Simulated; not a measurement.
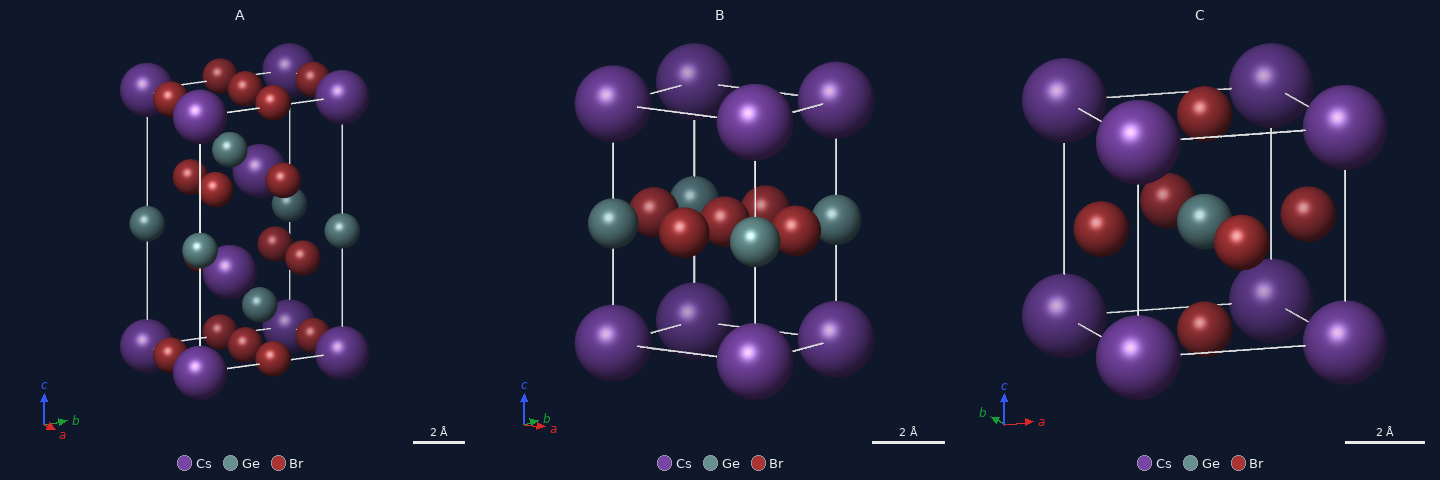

Three structures of CsGeBr3, each relaxed to rest (conventional cells in solid outline, small ones repeated, each panel with its own scale). Method: DFT PBE, scalar-relativistic, plane waves, PAW, without spin polarisation.

Name the structure in each panel.

A: 15 atoms a cell on a rhombohedral (trigonal R) lattice, R3m; B: 5 atoms a cell on a primitive hexagonal lattice, P6/mmm; C: cubic perovskite, Pm-3m.

Which of these is lowest in energy, and how far above it do the others lie?

A, then C (+18 meV/atom) and B (+950 meV/atom), energies at zero smearing.

Collect the results in a table.

| panel | structure | E − E(lowest) (meV/atom) | volume (Å³/atom) | gap (eV) |
| --- | --- | --- | --- | --- |
| A | R3m | 0 | 38.3 | 1.43 |
| C | Pm-3m | 18 | 35.3 | 0.75 |
| B | P6/mmm | 950 | 47.2 | metal |

Some of these may be structure types tried for this composition rather than known phases, and the most stable form need not be among them. Gaps are taken on the k-mesh or band path of each run.

Wall time of the runs with 5 atoms in the input: PBE cell relaxation (2 runs), 30 to 31 s each on 1 to 4 threads; PBE single point, 71 s on one thread. They ran on various Arm Neoverse and Intel Xeon processors. This isn't a like-for-like benchmark. The hosts were shared with other jobs. The program was a development build.
